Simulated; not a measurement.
**Hf2N2O: single-point calculation**

Hf2N2O (P1, 10 atoms in the cell), computed with DFT PBEsol, scalar-relativistic, plane waves, PAW, no spin polarisation.

The structure derives from a Materials Project entry. It belongs to a series of runs on one base structure; here: atom 1 (Hf) moved +0.080 A along Cartesian [1 0 0]. Figures and captions count atoms from 1; the log counts them from 0 in places.

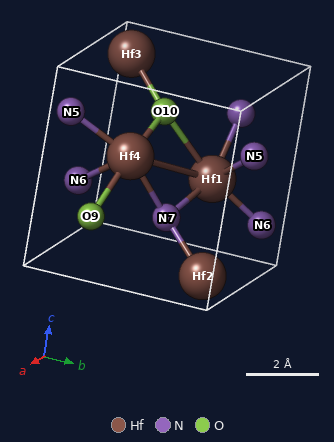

Fig. 1: The input geometry (ball-and-stick view of the reduced cell, seen slightly off an axis; atoms are numbered from 1 in the order of the input). An atom can appear more than once, as a periodic image.

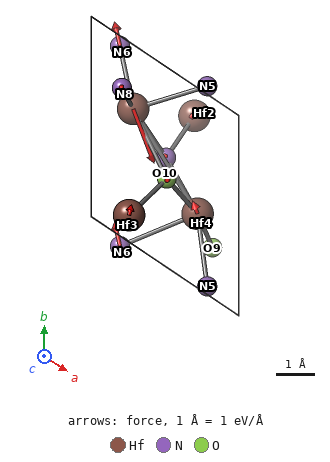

Fig. 2: Forces on the atoms as red arrows (ball-and-stick view of the reduced cell, along the c axis; atoms are numbered from 1 in the order of the input); the smallest are left out. The largest act on Hf1 (1.59 eV/Å); N6 (0.75 eV/Å). The geometry is not a stationary point of this energy.

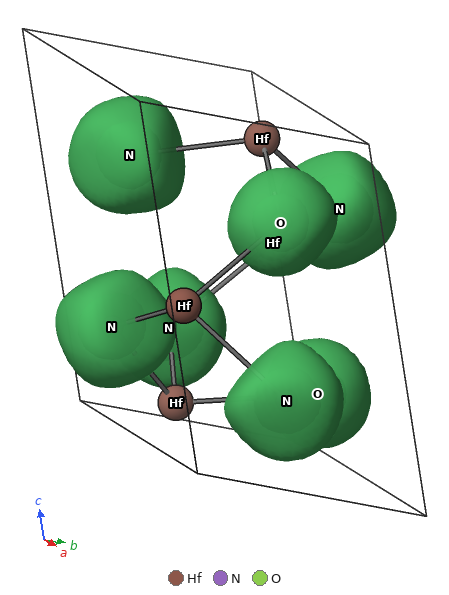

Fig. 3: Isosurface of the electron localisation function at 0.75 (green), seen slightly off an axis. Only the valence region is drawn (cores and ρ < 0.01 e/Å³ removed). Sticks mark near contacts. The outline is the cell set on symmetry axes. Values along some short contacts: Hf–N (1.96 Å): the ELF peaks at about 0.80 in the valence shell of N, 0.6 Å from its nucleus, and drops to about 0.25 between the two atoms. Hf–O (2.05 Å): the ELF peaks at about 0.85 in the valence shell of O, 0.6 Å from its nucleus, and drops to about 0.20 between the two atoms. The fields are those of the smooth PAW valence density.

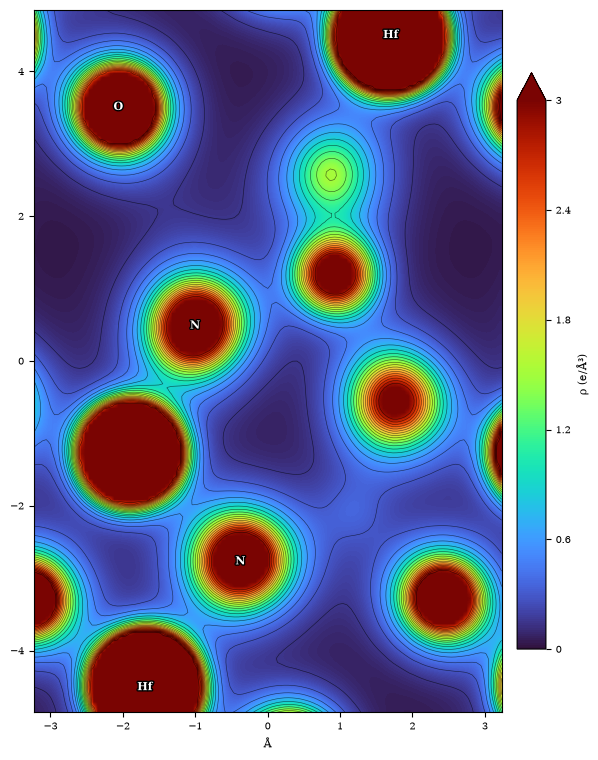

Fig. 4: Valence pseudo-density on the (110) plane of the conventional cell. Atoms in the plane: Hf, N and O. Away from the nuclei the density in this plane falls to 0.03 e/Å³ at its lowest.

The input that produced these results follows, with the program's output.

## The input
```yaml
crystal:
  lattice:
    - [4.6569520845, -2.7476093032, 0.0029218873]
    - [4.6569520845, 2.7476093032, 0.0029218873]
    - [-3.1954332875, 0.0, 4.8473191548]
  atoms:
    - { symbol: Hf, position: [0.6789389713, 0.1429011618, 0.4270076617] }
    - { symbol: Hf, position: [0.8496878655, 0.3711352597, 0.0708011703] }
    - { symbol: Hf, position: [0.134315404, 0.6703532135, 0.9270180124] }
    - { symbol: Hf, position: [0.3711352597, 0.8496878655, 0.5708011703] }
    - { symbol: "N", position: [0.0405790515, 0.9490348124, 0.7353740342] }
    - { symbol: "N", position: [0.9490348124, 0.0405790515, 0.2353740342] }
    - { symbol: "N", position: [0.545307987, 0.7457417417, 0.2530536907] }
    - { symbol: "N", position: [0.7457417417, 0.545307987, 0.7530536907] }
    - { symbol: O, position: [0.2516659621, 0.4421767025, 0.2637520924] }
    - { symbol: O, position: [0.4421767025, 0.2516659621, 0.7637520924] }
basis:
  ecutwfc: 420
kpoints:
  mp_grid: { grid: [6, 6, 6] }
hamiltonian:
  xc: pbesol
scf:
  occupations: { method: gaussian, width: 0.05 }
output:
  forces: true
  stress: true
  eigenvalues: true
  write_density: true
  write_potential: true
  elf: true
  volumetric_format: npy
```

Command:
```bash
dft run input.yaml --threads 2 --pin off --max-ram 5120MiB --backend cpu --events-out ev --progress --plain --runs-dir out
```

## Output
```
Engine: dft, x86_64-unknown-linux-gnu
Pseudopotentials: kind: paw
Pseudopotential: Hf, paw, valence charge 26, recommended cutoff 420 eV (normal), Hf.paw
Pseudopotential: N, paw, valence charge 5, recommended cutoff 420 eV (normal), N.paw
Pseudopotential: O, paw, valence charge 6, recommended cutoff 420 eV (normal), O.paw
Functional definition: PBEsol
  exchange = pbesol_x
  correlation = pbesol_c
Crystal: 10 atoms, lattice volume = 124.099 Å³
Basis set: ecut = 420 eV, 2411 PW (Γ), exchange–correlation on 80×80×80 points (8 copies of the dense FFT grid, shifted against one another)
Bands: 82, of which v1, the nominal top of the filled ones, is band 68 counted from 1 (67 counted from 0)
Symmetry: 1 space group operations
Space group: P1 (ITA 1), of the structure as read, at distance tolerance 5.0e-5 Å
k-points: 112 of 216 (time reversal used)
Non-local potential: Hf, projectors of the file, l = 0: 3, l = 1: 2, l = 2: 2, l = 3: 3
Non-local potential: N, projectors of the file, l = 0: 2, l = 1: 2, l = 2: 1
Non-local potential: O, projectors of the file, l = 0: 2, l = 1: 2, l = 2: 1
PAW form: soft (Blöchl's): semilocal exchange-correlation on the pseudo side does not see the compensation charge
PAW frozen core: Hf, regenerated for the run's functional, and the local potential with it (the file was generated under x = pbe(κ = 0.804, μ = 0.2195149727645171), c = pbe(β = 0.06672455060314922))
PAW frozen core: N, regenerated for the run's functional, and the local potential with it (the file was generated under x = pbe(κ = 0.804, μ = 0.2195149727645171), c = pbe(β = 0.06672455060314922))
PAW frozen core: O, regenerated for the run's functional, and the local potential with it (the file was generated under x = pbe(κ = 0.804, μ = 0.2195149727645171), c = pbe(β = 0.06672455060314922))
PAW one-centre angular grid: Hf, 590 points (default); XC on 64 Gauss nodes
PAW one-centre angular grid: N, 110 points (default); XC on 64 Gauss nodes
PAW one-centre angular grid: O, 110 points (default); XC on 64 Gauss nodes
Initial density: superposition of atomic densities (neutral atoms: chi_scale 0, normalization atom), corrected by the library's trained network
Initial wavefunctions: pseudopotential atomic-orbital guess
Functional: x = pbesol(κ = 0.804, μ = 0.12345679012345678), c = pbesol(β = 0.046)
SCF iter   1: F=—  HF=-65044.675956 eV  |F-HF|=—  |Δ(HF+E_count)|=         —  Δρ=1.30e-2  dr2=1.83e-1  ethr=1.77e-3  ⟨swp⟩=4.7  Hψ=28165  notcnv=0  defer=149
preconditioner: auto → Resta (q_TF=auto, 2.770 Å⁻¹)  ε∞=5.7  [insulator: Δε(μ)=2.235 eV  Ē_g=17.414 eV  σ=0.050 eV  W_gap=1.00  n_scr=52 (ndim 8)  ℏωp=37.7 eV  f_vac=0.031  D(μ)=0.00/eV (n_scr^D=0)  ε∞_Penn≈5.7]
SCF iter   2: F=—  HF=-65044.631538 eV  |F-HF|=—  |Δ(HF+E_count)|=   4.44e-2  Δρ=2.67e-3  dr2=4.17e-3  ethr=1.35e-4  ⟨swp⟩=2.0  Hψ=17072  notcnv=0  defer=960
SCF iter   3: F=—  HF=-65044.631584 eV  |F-HF|=—  |Δ(HF+E_count)|=   4.60e-5  Δρ=1.41e-3  dr2=1.39e-3  ethr=3.07e-6  ⟨swp⟩=2.0  Hψ=13823  notcnv=0  defer=960
SCF iter   4: F=—  HF=-65044.631802 eV  |F-HF|=—  |Δ(HF+E_count)|=   2.18e-4  Δρ=6.50e-4  dr2=3.71e-4  ethr=1.02e-6  ⟨swp⟩=2.0  Hψ=13292  notcnv=0  defer=960
SCF iter   5: F=—  HF=-65044.631664 eV  |F-HF|=—  |Δ(HF+E_count)|=   1.38e-4  Δρ=1.58e-4  dr2=2.76e-5  ethr=2.73e-7  ⟨swp⟩=2.0  Hψ=15825  notcnv=0  defer=960
SCF iter   6: F=—  HF=-65044.631664 eV  |F-HF|=—  |Δ(HF+E_count)|=   2.59e-7  Δρ=6.12e-5  dr2=4.43e-6  ethr=2.03e-8  ⟨swp⟩=2.0  Hψ=14141  notcnv=0  defer=960
SCF iter   7: F=—  HF=-65044.631664 eV  |F-HF|=—  |Δ(HF+E_count)|=   2.19e-7  Δρ=1.47e-5  dr2=2.89e-7  ethr=3.26e-9  ⟨swp⟩=2.0  Hψ=15840  notcnv=0  defer=960
SCF iter   8: F=-65044.631664 eV  HF=-65044.631664 eV  |F-HF|=2.74e-8  |Δ(HF+E_count)|=   7.11e-8  Δρ=5.74e-6  dr2=4.92e-8  ethr=7.35e-11  ⟨swp⟩=14.4  Hψ=73625  notcnv=0
SCF 1 converged in 8 iterations: F = -65044.631664 eV  dr2 = 4.92e-8
  greatest PAW one-centre occupation: 0.998 electrons in one spin orbital (limit 2), on the Hf atom at site 1 (counted from 0), in its partial waves of l = 3
SCF converged after 8 iterations
Free energy (F): -65044.631664 eV
Harris-Foulkes:  -65044.631664 eV  (|F-HF|=2.74e-8)
Internal energy: -65044.631664 eV  (E = F + TS)
E sigma→0 (E₀):  -65044.631664 eV
Fermi energy:    17.072782 eV
--- Per-component energies (eV) ---
  E_band       = 104.528280
  E_kinetic    = 2563.896558
  E_local      = -23011.492441  (includes V_loc(G=0)·N_el)
  E_nonlocal   = -4669.124577
  E_hartree    = 10624.721834
  E_xc         = -1576.399354
  E_vxc        = -1557.282571  (∫ρ·V_xc dr)
  E_paw        = -28024.988575  (= ΣΔE_a)
  E_vpaw       = 5529.075770  (= ΣTr[D̂ρ^β])
  E_aug_tail   = 0.005269  (compensation charges beyond the density's cutoff)
  E_ewald      = -20956.437716
  E_core_change = 5.187337  (= ΣΔE_core)
  E_smearing   = -0.000000  (= −TS)
  E_closure    = -0.000000  (closes the sum)
  Σ components = -65044.631664   (vs F -65044.631664, Δ=0.00e0)
--- Forces (eV/Å), atoms counted from 1 ---
  atom   1  Hf    -1.53992153     0.31586343     0.26634250
  atom   2  Hf     0.05658501     0.18200654    -0.01986913
  atom   3  Hf     0.21575687    -0.23790016    -0.01687639
  atom   4  Hf     0.40724429    -0.03176302     0.00877093
  atom   5  N      0.05706945     0.02442065    -0.06789799
  atom   6  N      0.57344792    -0.36230391    -0.31402867
  atom   7  N      0.13510734    -0.01638179     0.00775939
  atom   8  N      0.11995925     0.00986997     0.03957788
  atom   9  O      0.04766666     0.04135108    -0.02450021
  atom  10  O     -0.07292135     0.07485044     0.12072320
  max |Σ_I F_I| component: 1.32e-5 eV/Å
--- Stress (GPa, compression-positive) ---
        0.311677      -1.168007      -0.897092
       -1.168007       1.004786       0.487398
       -0.897093       0.487398       0.486865
  P = ⅓ Tr σ = 0.6011 GPa (6.011 kbar)
--- Band table (eV; the first three rows and the last of 112) ---
  k-point 0: bands = ["-44.9244", "-44.9164", "-44.7545", "-44.6766", "-13.9902", "-13.8806", "-13.8346", "-13.8256", "-13.7737", "-13.7325", "-13.5595", "-13.5011", "-13.4372", "-13.4093", "-13.3816", "-13.3554", "-2.1616", "-1.2273", "2.3315", "3.4459", "3.8546", "4.0274", "5.1486", "5.1648", "5.1716", "5.1755", "5.1818", "5.1825", "5.1884", "5.1969", "5.2018", "5.2161", "5.2214", "5.2234", "5.2905", "5.3015", "5.3403", "5.3440", "5.3539", "5.3599", "5.3712", "5.3804", "5.3995", "5.4231", "5.4290", "5.4371", "5.4549", "5.5106", "5.5334", "5.5885", "10.3292", "10.9743", "11.1270", "11.6516", "11.8720", "12.3090", "12.7511", "12.8239", "13.2775", "13.3767", "13.4258", "13.7005", "13.8324", "14.7165", "14.7269", "15.1379", "15.2903", "15.4573", "18.7687", "19.3925", "19.5456", "20.3316", "20.4196", "20.7372", "20.8246", "21.1626", "21.2396", "21.3357", "21.8364", "21.9661", "22.4926", "23.4932"]
  k-point 1: bands = ["-44.9240", "-44.9166", "-44.7547", "-44.6767", "-13.9796", "-13.8778", "-13.8435", "-13.8240", "-13.7793", "-13.7274", "-13.5493", "-13.4912", "-13.4497", "-13.4181", "-13.3848", "-13.3599", "-2.0943", "-1.2844", "2.4265", "3.4557", "3.8032", "3.9517", "5.1507", "5.1655", "5.1722", "5.1757", "5.1811", "5.1821", "5.1866", "5.1978", "5.2011", "5.2105", "5.2229", "5.2286", "5.2846", "5.2960", "5.3401", "5.3440", "5.3535", "5.3578", "5.3701", "5.3830", "5.3995", "5.4231", "5.4289", "5.4369", "5.4561", "5.5078", "5.5291", "5.5625", "10.4927", "10.9961", "11.1899", "11.6898", "11.8702", "12.2581", "12.5582", "12.7576", "13.0353", "13.3555", "13.4375", "13.8675", "13.9310", "14.5768", "14.6702", "14.8322", "15.3528", "15.6643", "19.0106", "19.5067", "19.6356", "20.3596", "20.4275", "20.5820", "20.9010", "21.0431", "21.3388", "21.6184", "21.8483", "21.9667", "22.2896", "23.4884"]
  k-point 2: bands = ["-44.9228", "-44.9172", "-44.7550", "-44.6769", "-13.9507", "-13.8782", "-13.8624", "-13.8214", "-13.7811", "-13.7225", "-13.5323", "-13.4864", "-13.4677", "-13.4250", "-13.3941", "-13.3689", "-1.9153", "-1.4433", "2.6918", "3.3947", "3.6729", "3.8278", "5.1568", "5.1672", "5.1729", "5.1763", "5.1796", "5.1801", "5.1847", "5.1938", "5.2002", "5.2040", "5.2294", "5.2378", "5.2697", "5.2822", "5.3398", "5.3438", "5.3522", "5.3558", "5.3678", "5.3876", "5.3994", "5.4233", "5.4289", "5.4363", "5.4579", "5.4929", "5.5180", "5.5382", "10.8249", "11.1980", "11.3216", "11.7721", "11.8486", "12.1192", "12.1904", "12.5442", "12.7991", "13.2159", "13.3416", "13.7731", "14.0814", "14.3341", "14.7157", "14.8620", "15.4087", "15.7707", "19.5422", "19.6928", "20.0830", "20.3516", "20.4217", "20.5179", "20.5990", "20.8879", "21.4180", "21.5406", "21.9481", "22.0759", "22.3624", "23.4560"]
  k-point 111: bands = ["-44.9219", "-44.9168", "-44.7559", "-44.6775", "-13.9304", "-13.9186", "-13.8623", "-13.8340", "-13.7712", "-13.7301", "-13.5279", "-13.5062", "-13.4470", "-13.4105", "-13.3988", "-13.3588", "-1.6993", "-1.6170", "3.1006", "3.2455", "3.5473", "3.6814", "5.1551", "5.1580", "5.1700", "5.1719", "5.1785", "5.1834", "5.1946", "5.1964", "5.2021", "5.2048", "5.2394", "5.2427", "5.2671", "5.2811", "5.3398", "5.3421", "5.3485", "5.3546", "5.3674", "5.3815", "5.3937", "5.4229", "5.4277", "5.4389", "5.4482", "5.4765", "5.5286", "5.5451", "10.7996", "10.8595", "11.5150", "11.5660", "11.8296", "11.8829", "12.6369", "12.6594", "12.9762", "13.0514", "13.7398", "13.8049", "14.1465", "14.2436", "14.5994", "14.6394", "15.5433", "15.6949", "18.6273", "18.7489", "19.9701", "20.0499", "20.5880", "20.6950", "21.1768", "21.2492", "21.5011", "21.6121", "22.1975", "22.2639", "22.9872", "23.0817"]
```

## Results in brief

- outcome: converged
- space group (tolerance 0.01 Å): P1 (1)
- electrons treated: 136
- free energy: −65044.6317 eV
- Fermi energy: 17.073 eV
- gap on the k-point mesh: 2.35 eV
- pressure: 0.60 GPa
- largest force (length of the vector): 1.594 eV/Å
- hardware: 2 threads of Intel Xeon (Granite Rapids), 32 GiB of memory available, shared host
- wall time: 38 s (CPU time 76 s)
- peak memory: 1 GiB

## Notes

Spin–orbit coupling is left out, which matters for Hf.
